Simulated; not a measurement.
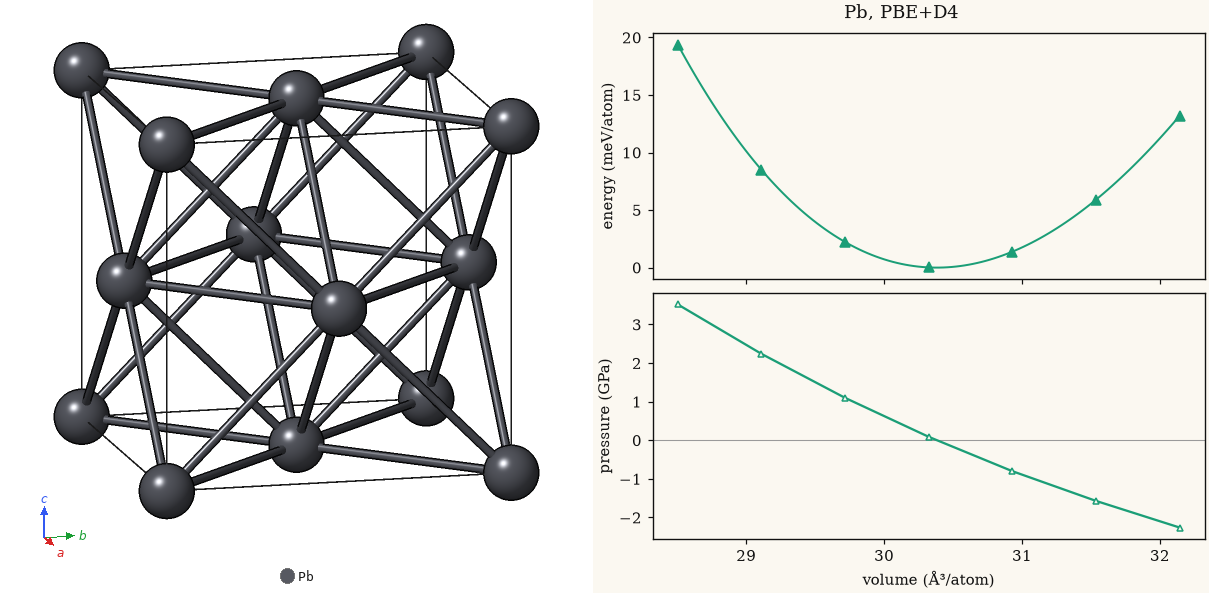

The picture above shows the energy and pressure against volume for Pb, space group Fm-3m (No. 225). The conventional cell is drawn beside the plot.

Cell as given: a = 3.500 Å, b = 3.500 Å, c = 3.500 Å, α = 60.00°, β = 60.00°, γ = 60.00°; 1 atom.

Calculation: plane-wave DFT, no spin polarisation; energies at scaled volumes of the given cell, shape and fractions fixed, counted from the fit's minimum, third-order Birch-Murnaghan fit. Level: PBE with D4.

k mesh 9×9×9; occupations Fermi–Dirac; smearing width 0.05 eV; potentials built-in PAW; wave cutoff 420 eV; density cutoff 1680 eV.

Q: What equilibrium volume and bulk modulus follow from the curve?

A: A third-order Birch–Murnaghan fit gives V0 = 30.38 Å³/atom, B0 = 46.7 GPa and B′ = 5.4.

Q: Read off the course of the pressure.

A: It falls from 3.52 GPa at volume 28.50 Å³/atom to −2.26 GPa at 32.14 Å³/atom, and changes sign near 30.38 Å³/atom.

Note: spin-orbit coupling left out, heavy elements.

Run time: the PBE+D4 equation of state behind this needed 4.9 s of wall time on 2 threads of Arm Neoverse V1. The host was shared, so the time is rough. The program was a development build.
